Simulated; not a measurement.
## A series of single points on TaN

System: TaN (2 atoms in the cell).
Method: DFT PBEsol, scalar-relativistic, plane waves, PAW, no spin polarisation.

The 5 runs differ only in the geometry, by a strain of the cell at fixed fractional positions. Against run 3, the strain is εyy = −0.02 η, εyz = η and εzz = −0.02 η. The structure derives from an entry of the Crystallography Open Database.

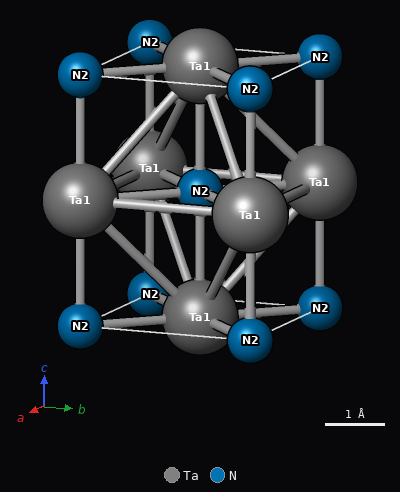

Figure 1. The structure of run 3 (ball-and-stick view of the cell 2 times as large as that of the calculation, set on its symmetry axes, seen slightly off an axis; atoms are numbered from 1 in the order of the input).

**Input of run 3**
```yaml
crystal:
  lattice:
    - [0.0, 2.2288667937, 2.2288667937]
    - [2.1878447055, 0.0410220882, 2.1878447055]
    - [2.1878447055, 2.1878447055, 0.0410220882]
  atoms:
    - { symbol: Ta, position: [0.5, 0.5, 0.5] }
    - { symbol: "N", position: [0.0, 0.0, 0.0] }
basis:
  ecutwfc: 420
kpoints:
  mp_grid: { grid: [24, 24, 24] }
hamiltonian:
  xc: pbesol
scf:
  occupations: { method: gaussian, width: 0.15 }
output:
  forces: true
  stress: true
  eigenvalues: true
```

Command:
```bash
dft run input.yaml --threads 1 --pin off --max-ram 2560MiB --backend cpu --events-out ev --progress --plain --runs-dir out
```

Lattice vectors (Å) and fractional positions of run 3:
```
   0.000000    2.228867    2.228867
   2.187845    0.041022    2.187845
   2.187845    2.187845    0.041022
Ta  0.500000  0.500000  0.500000
N   0.000000  0.000000  0.000000
```

Run 2 differs from it as follows:
```diff
-    - [0.0, 2.2288667937, 2.2288667937]
-    - [2.1878447055, 0.0410220882, 2.1878447055]
-    - [2.1878447055, 2.1878447055, 0.0410220882]
+    - [0.0, 2.105800529, 2.105800529]
+    - [2.1878447055, -0.0820441765, 2.1878447055]
+    - [2.1878447055, 2.1878447055, -0.0820441765]
```

**Results, with one run withheld**

| run | strain parameter η (%) | free energy per atom, from the lowest run given (meV) | pressure (GPa) |
| --- | --- | --- | --- |
| 1 | −9.3783 | 42.43 | 2.79 |
| 2 | −5.6270 | ? | ? |
| 3 | 0.0000 | 0.00 | 0.19 |
| 4 | 2.8110 | 16.17 | 1.12 |
| 5 | 3.7513 | 24.20 | 1.60 |

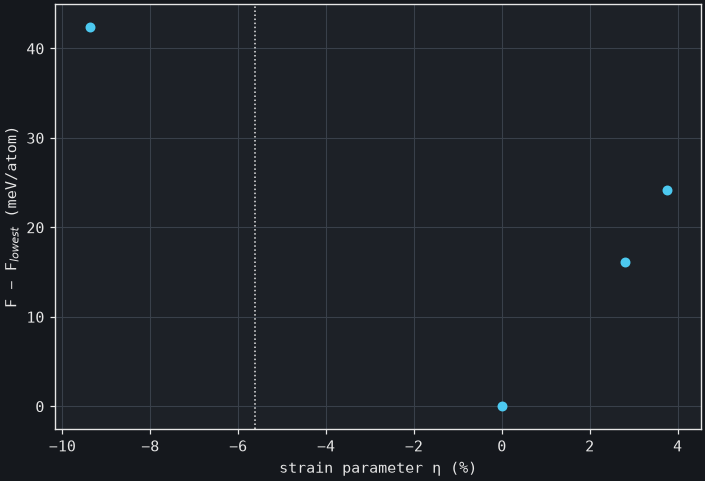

Figure 2. Free energy per atom of the runs given; the dotted line marks run 2.

What should run 2 give?

A quadratic polynomial in the coordinate, fitted to the 4 runs given, misses them by at most 0.15 meV per atom. With x = η + 0.7040, it reads F = −1.8778 + 2.1498 x + 0.83665 x² (meV per atom). At run 2 it gives 7.82 meV per atom, and the run itself gives 9.39. The fit has its minimum at η = −1.9888 %.

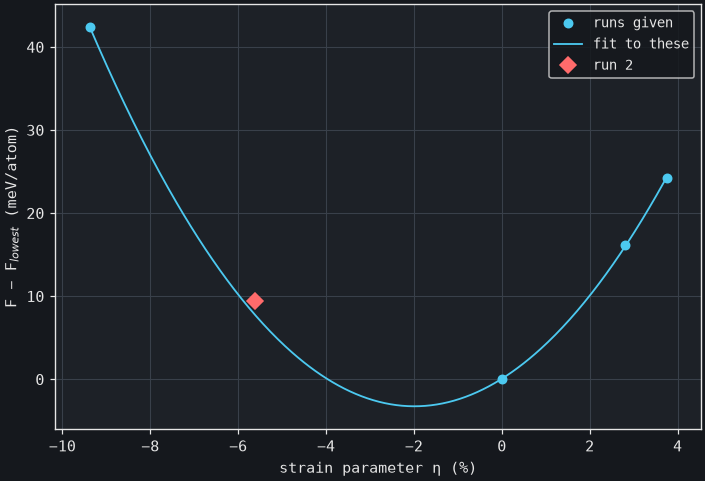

Figure 3. The fit and the withheld run.

**Output, shortened to warnings, some set-up lines, iterations and results (run 2)**
```
Basis set: ecut = 420 eV, 411 PW (Γ), exchange–correlation on 40×48×48 points (8 copies of the dense FFT grid, shifted against one another)
Symmetry: 8 space group operations
k-points: 1963 of 13824
Initial density: superposition of atomic densities (neutral atoms: chi_scale 0, normalization atom), corrected by the library's trained network
[...]
SCF iter   1: F=—  HF=-10187.049074 eV  |F-HF|=—  |Δ(HF+E_count)|=         —  Δρ=1.35e-2  dr2=3.85e-2  ethr=1.77e-3  ⟨swp⟩=5.2  Hψ=297091  notcnv=0  defer=710
SCF iter   2: F=—  HF=-10187.043588 eV  |F-HF|=—  |Δ(HF+E_count)|=   5.49e-3  Δρ=8.79e-3  dr2=1.78e-2  ethr=2.14e-4  ⟨swp⟩=1.0  Hψ=49075  notcnv=0  defer=710
SCF iter   3: F=—  HF=-10187.039311 eV  |F-HF|=—  |Δ(HF+E_count)|=   4.28e-3  Δρ=8.38e-4  dr2=1.06e-4  ethr=9.87e-5  ⟨swp⟩=2.0  Hψ=34880  notcnv=0  defer=710
SCF iter   4: F=—  HF=-10187.039252 eV  |F-HF|=—  |Δ(HF+E_count)|=   5.85e-5  Δρ=1.06e-4  dr2=2.77e-6  ethr=5.89e-7  ⟨swp⟩=2.3  Hψ=44370  notcnv=0  defer=710
SCF iter   5: F=—  HF=-10187.039249 eV  |F-HF|=—  |Δ(HF+E_count)|=   2.88e-6  Δρ=1.46e-5  dr2=1.54e-8  ethr=1.54e-8  ⟨swp⟩=2.6  Hψ=43556  notcnv=0  defer=710
SCF iter   6: F=-10187.039249 eV  HF=-10187.039249 eV  |F-HF|=2.31e-10  |Δ(HF+E_count)|=   3.98e-9  Δρ=1.95e-6  dr2=1.58e-10  ethr=8.53e-11  ⟨swp⟩=5.7  Hψ=140303  notcnv=0
SCF 1 converged in 6 iterations: F = -10187.039249 eV  dr2 = 1.58e-10
SCF converged after 6 iterations
Free energy (F): -10187.039249 eV
Harris-Foulkes:  -10187.039249 eV  (|F-HF|=2.31e-10)
Internal energy: -10187.029868 eV  (E = F + TS)
E sigma→0 (E₀):  -10187.034558 eV
Entropy (-TS):   -0.009381 eV (-4.691 meV/atom)
Fermi energy:    21.867868 eV
--- Per-component energies (eV) ---
  E_band       = -40.308802
  E_kinetic    = 501.694817
  E_local      = -573.326845  (includes V_loc(G=0)·N_el)
  E_nonlocal   = 63.010623
  E_hartree    = 192.952847
  E_xc         = -278.453170
  E_vxc        = -282.416343  (∫ρ·V_xc dr)
  E_paw        = -8395.610077  (= ΣΔE_a)
  E_vpaw       = -135.176964  (= ΣTr[D̂ρ^β])
  E_aug_tail   = 0.000222  (compensation charges beyond the density's cutoff)
  E_ewald      = -1697.540030
  E_core_change = 0.241745  (= ΣΔE_core)
  E_smearing   = -0.009381  (= −TS)
  E_closure    = 0.000000  (closes the sum)
  Σ components = -10187.039249   (vs F -10187.039249, Δ=0.00e0)
--- Forces (eV/Å), atoms counted from 1 ---
  atom   1  Ta     0.00000000    -0.00000000     0.00000000
  atom   2  N     -0.00000000     0.00000000     0.00000000
  max |Σ_I F_I| component: 3.00e-29 eV/Å
--- Stress (GPa, compression-positive) ---
       -0.971498       0.000000      -0.000000
        0.000000       1.577223       4.933814
       -0.000000       4.933814       1.577223
  P = ⅓ Tr σ = 0.7276 GPa (7.276 kbar)
```

Notes: Spin–orbit coupling is left out, which matters for Ta.

Run times: 5 timed runs behind this (PBEsol single point; inputs of 2 atoms) needed 31 to 47 s of wall time each (median 46 s), on one thread of Arm Neoverse V1. The hosts were shared with other jobs. The program was a development build.
